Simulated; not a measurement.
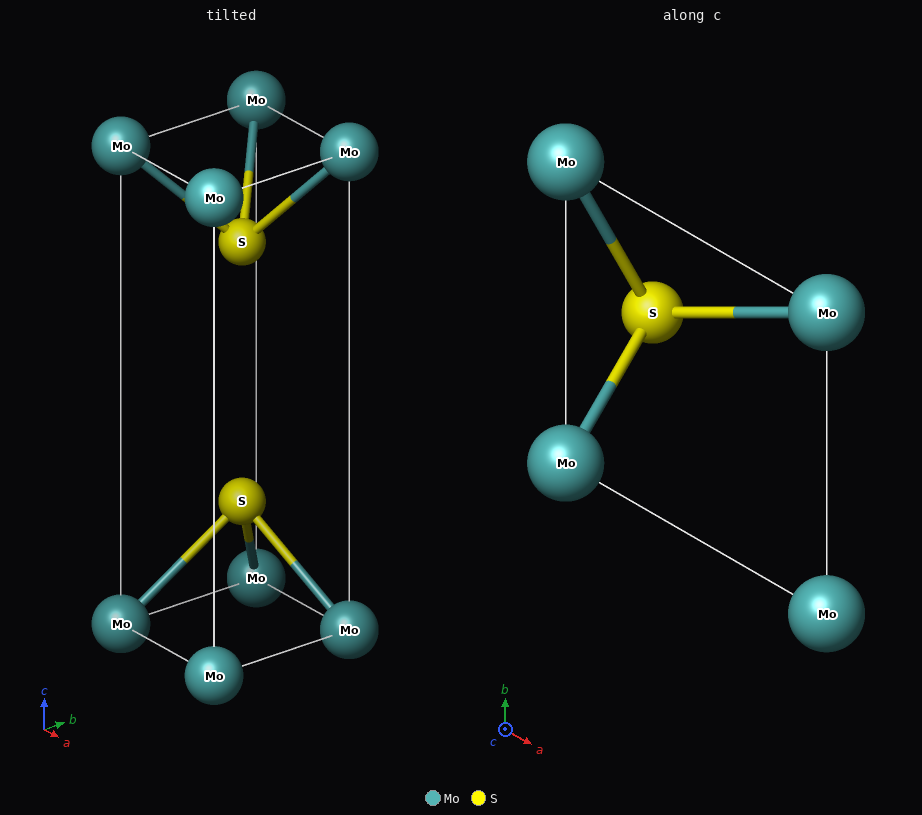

Structure drawing (ball-and-stick), viewed slightly off an axis and along the c axis. Atoms at the boundary of the conventional unit cell (the box) are drawn once for each face, edge or corner they touch.

MoS2, space group P-6m2 (No. 187), a = 3.17 Å, b = 3.17 Å, c = 6.81 Å, α = 90.00°, β = 90.00°, γ = 120.00°.

Level of theory: DFT, HSE06, plane waves, PAW. Settings were a kinetic-energy cutoff of 420 eV, a 6×6×4 k-point grid, no spin polarisation.

**How large a gap does the method give, if there is one?**

A semiconductor at this level, with a gap of 1.76 eV, indirect; the smallest direct gap is 2.15 eV.

**Give the pressure and its sign.**

The computed pressure is -2.2 GPa (stretched: it would shrink).

Provenance: a structure listed in the Materials Project. Earlier steps of the study may have refined or changed the cell and positions. An electronic-structure calculation with the program was run on it.

Run time: the HSE06 single point behind this (3 atoms in its input) took 26 s (wall time) on 4 threads of Arm Neoverse V2, with a peak memory of 1.3 GiB. The host was shared, and the program was a development build.
